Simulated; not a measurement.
Input

```
crystal:
  lattice:
    - [-1.3813133926, 1.9757707037, 4.154659181]
    - [1.3813133926, -1.9757707037, 4.154659181]
    - [1.3813133926, 1.9757707037, -4.154659181]
  atoms:
    - { symbol: Mo, position: [0.0, 0.0, 0.0] }
    - { symbol: Pt, position: [0.3367541054, 0.3367541054, 0.0] }
    - { symbol: Pt, position: [0.6632458946, 0.6632458946, 0.0] }
basis:
  ecutwfc: 500
kpoints:
  mp_grid: { grid: [20, 20, 20] }
hamiltonian:
  xc: r2scan
scf:
  occupations: { method: gaussian, width: 0.1 }
output:
  forces: true
  stress: true
  eigenvalues: true
  write_density: true
  write_potential: true
  elf: true
  volumetric_format: npy
relax:
  adjacent_minimum: "off"
  f_tol: 0.01
  max_steps: 80
  cell: { stress_tol: 0.05 }
```

Launched as:

```sh
dft run input.yaml --threads 4 --pin off --max-ram 8192MiB --backend cpu --events-out ev --progress --plain --runs-dir out
```

Below, planes, directions and counts refer to the conventional cell (a = 2.76 Å, b = 3.96 Å, c = 8.31 Å, α = 90.00°, β = 90.00°, γ = 90.00°).

The fields are those of the relaxed geometry.

Space group Immm; started from the database_71 prototype, which need not be the ambient phase; computed without spin polarisation.

The calculation used DFT r2SCAN, scalar-relativistic, plane waves, PAW.

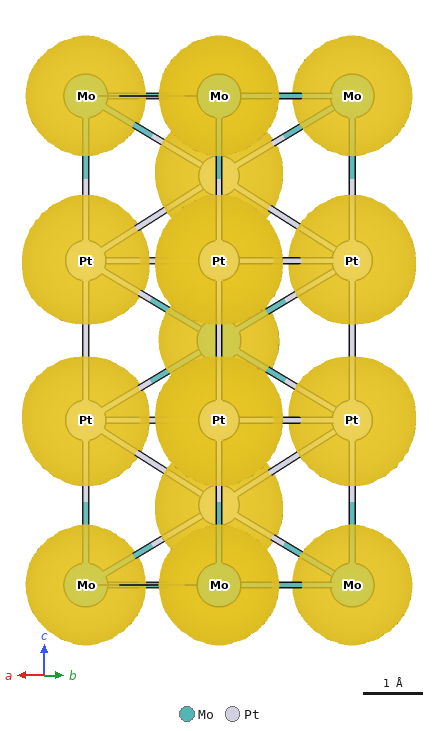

MoPt2. Isosurface of the valence pseudo-density at 0.6 e/Å³ (yellow), seen along [110]. Sticks mark near contacts.

In a PAW calculation such maps are meaningful between the atoms, not at the nuclei.

### How is the density connected at this value?

At this value the density breaks into separate islands; it holds about 80 % of the electrons treated as valence (semicore included). It bridges none of the near contacts. It is pinched off along the shortest Pt–Pt (2.71 Å), Mo–Mo (2.76 Å), Mo–Pt (2.77 Å) and Pt–Pt (2.76 Å) contacts. On the grid the lowest density along these lines, outside the cores, is 0.41 e/Å³ (Pt–Pt, 2.71 Å), 0.39 e/Å³ (Mo–Mo, 2.76 Å), 0.37 e/Å³ (Mo–Pt, 2.77 Å) and 0.4 e/Å³ (Pt–Pt, 2.76 Å).

Run time: the r2SCAN cell relaxation behind this (3 atoms in its input) took 2.6 min (wall time) on 4 threads (processor not recorded). The program was a development build.
